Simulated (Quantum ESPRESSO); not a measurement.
**Energy of PbTe along an even scaling of the cell**

System: PbTe (2 atoms in the cell).
Method: Kohn-Sham DFT of a periodic cell, rev-vdW-DF2, PseudoDojo 0.4.1 SR PBE standard, no spin polarisation (Quantum ESPRESSO 7.5).

The 7 runs differ only in the geometry, by an even scaling of the cell at fixed fractional positions. The structure derives from an entry of the Crystallography Open Database.

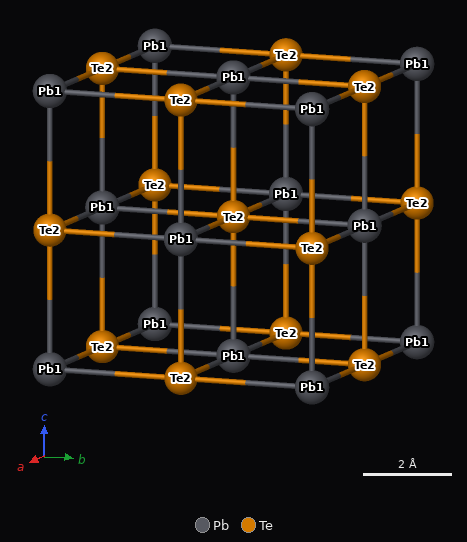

Figure 1. The structure of run 4 (ball-and-stick view of the cell 4 times as large as that of the calculation, set on its symmetry axes, seen slightly off an axis; atoms are numbered from 1 in the order of the input).

## Input of run 4
```
&CONTROL
  calculation = 'scf'
  prefix = 'pwscf'
  outdir = './tmp'
  pseudo_dir = './pseudo'
  tprnfor = .true.
  tstress = .true.
  disk_io = 'nowf'
/
&SYSTEM
  ibrav = 0
  nat = 2
  ntyp = 2
  ecutwfc = 80
  nbnd = 22
  input_dft = 'vdw-df2-b86r'
  occupations = 'smearing'
  smearing = 'fd'
  degauss = 0.00367493
/
&ELECTRONS
  conv_thr = 4d-10
  electron_maxstep = 120
  mixing_beta = 0.5
/
ATOMIC_SPECIES
Pb   207.2000 Pb.upf
Te   127.6000 Te.upf
CELL_PARAMETERS angstrom
   0.0000000000    3.2310000000    3.2310000000
   3.2310000000    0.0000000000    3.2310000000
   3.2310000000    3.2310000000    0.0000000000
ATOMIC_POSITIONS crystal
Pb     0.0000000000    0.0000000000    0.0000000000
Te     0.5000000000    0.5000000000    0.5000000000
K_POINTS automatic
7 7 7 0 0 0
```

Command:
```bash
OMP_NUM_THREADS=1 pw.x -in pw.in > pw.out
```

Run 2 differs from it as follows:
```diff
-   0.0000000000    3.2310000000    3.2310000000
-   3.2310000000    0.0000000000    3.2310000000
-   3.2310000000    3.2310000000    0.0000000000
+   0.0000000000    3.1873324849    3.1873324849
+   3.1873324849    0.0000000000    3.1873324849
+   3.1873324849    3.1873324849    0.0000000000
```

## Results, with one run withheld

| run | volume per atom (Å³) | free energy per atom, from the lowest run given (meV) | pressure (GPa) | gap on the mesh (eV) |
| --- | --- | --- | --- | --- |
| 1 | 31.706 | 38.97 | 4.54 | 0.93 |
| 2 | 32.380 | ? | ? | ? |
| 3 | 33.055 | 10.71 | 2.22 | 0.99 |
| 4 | 33.730 | 3.39 | 1.24 | 1.02 |
| 5 | 34.404 | 0.00 | 0.36 | 1.05 |
| 6 | 35.079 | 0.14 | −0.44 | 1.07 |
| 7 | 35.753 | 3.44 | −1.15 | 1.09 |

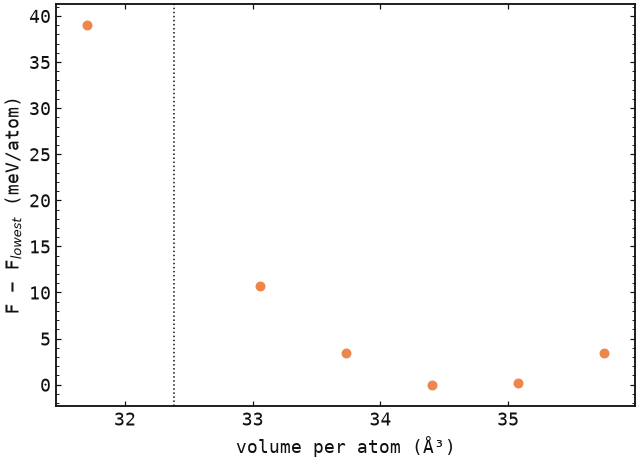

Figure 2. Free energy per atom of the runs given; the dotted line marks run 2.

Fit the runs given and predict run 2.

A cubic polynomial in V^(−2/3) (the Birch–Murnaghan form), fitted to the 6 runs given, misses them by under 0.01 meV per atom. With x = V^(−2/3) − 0.09545 Å⁻², it reads F = 2.1139 + 3354.1 x + 1.1454e+06 x² + 3.0886e+06 x³ (meV per atom). At run 2 it gives 22.41 meV per atom, and the run itself gives 22.40. The slope of the fit gives a pressure −dF/dV of 3.34 GPa there, and the run prints 3.32 GPa. The fit has its minimum at 34.711 Å³ per atom, where V d²F/dV² gives 41 GPa: the bulk modulus at this level, since symmetry fixes the shape and the positions. The gap on the mesh goes, without turning, from 0.93 eV in run 1 to 1.09 eV in run 7; run 2 has 0.96 eV. These are gaps of this functional on this mesh, which can miss the band edges; they aren't the measured gap.

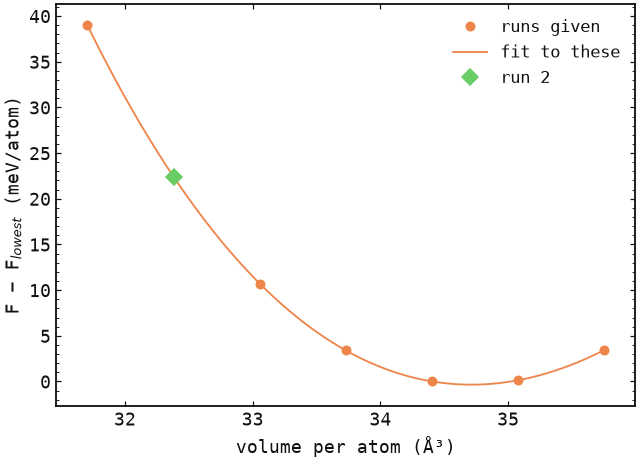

Figure 3. The fit and the withheld run.

## Some lines of the output (run 2)
```
[...]
     unit-cell volume          =     437.0274 (a.u.)^3
     number of k points=    20  Fermi-Dirac smearing, width (Ry)=  0.0037
     total energy              =    -350.49864319 Ry
     total energy              =    -350.50641050 Ry
     total energy              =    -350.50682884 Ry
     total energy              =    -350.50685467 Ry
     total energy              =    -350.50685712 Ry
     total energy              =    -350.50685735 Ry
     total energy              =    -350.50685736 Ry
     the Fermi energy is     9.9438 ev
!    total energy              =    -350.50685736 Ry
     The total energy is F=E-TS. E is the sum of the following terms:
     Computing stress (Cartesian axis) and pressure
          total   stress  (Ry/bohr**3)                   (kbar)     P=       33.22
```

Notes: Also noted for this run: potentials made for another functional. Points of doubt noted for this run: potentials made for another functional. Spin–orbit coupling is left out, which matters for Pb.

Run times: 7 timed runs behind this (rev-vdW-DF2 single point; inputs of 2 atoms) needed 1.7 to 2 min of wall time each (median 1.7 min), on one thread of Arm Neoverse V1. The hosts were shared with other jobs, which can slow a run.
